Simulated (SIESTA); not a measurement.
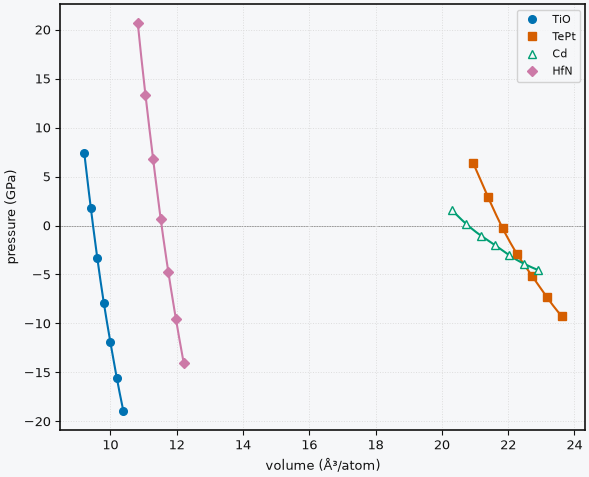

Caption: Pressure against volume, with one curve for each compound, for Cd, HfN, TePt and TiO (all in space group P6_3/mmc (No. 194)).

Settings that differ: TiO: k mesh 11×11×5; TePt: k mesh 7×7×5; Cd: k mesh 10×10×3; HfN: k mesh 10×10×5.

The fitted equilibrium volumes, smallest first, are TiO 9.475, HfN 11.547, Cd 20.802, TePt 21.800 Å³/atom. The fitted bulk moduli, smallest first, are Cd 59.3, TePt 142.8, TiO 247.9, HfN 282.1 GPa. For TiO, the pressure falls from 7.37 GPa at volume 9.21 Å³/atom to −18.91 GPa at 10.39 Å³/atom, and changes sign near 9.48 Å³/atom. For TePt, the pressure falls from 6.42 GPa at volume 20.94 Å³/atom to −9.24 GPa at 23.61 Å³/atom, and changes sign near 21.79 Å³/atom. For Cd, the pressure falls from 1.58 GPa at volume 20.31 Å³/atom to −4.55 GPa at 22.90 Å³/atom, and changes sign near 20.79 Å³/atom.

How it was computed, with SIESTA 5.4.2: DFT in numerical atomic orbitals with pseudopotentials, no spin polarisation; energies at scaled volumes of the given cell, shape and fractions fixed, counted from the fit's minimum, third-order Birch-Murnaghan fit. Level: PBEsol.

occupations Fermi–Dirac; smearing width 0.05 eV; potentials PseudoDojo 0.4 standard, converted to PSML, two zetas on semicore shells.

Caveats: mulliken charges of long orbitals; short basis over semicore shells (TePt, HfN); spin-orbit coupling left out, heavy elements (TePt); the atomic fractions, and in a volume scan the shape, are frozen while scaling, which makes layered, chain and framework solids too stiff.

Time and hardware: 4 timed runs behind this (PBEsol equation of state; inputs of 4 atoms) took 4.8 to 21 min of wall time each, on one thread of various AMD EPYC, Arm Neoverse and Intel Xeon processors. The hosts were shared with other jobs, which can slow a run.
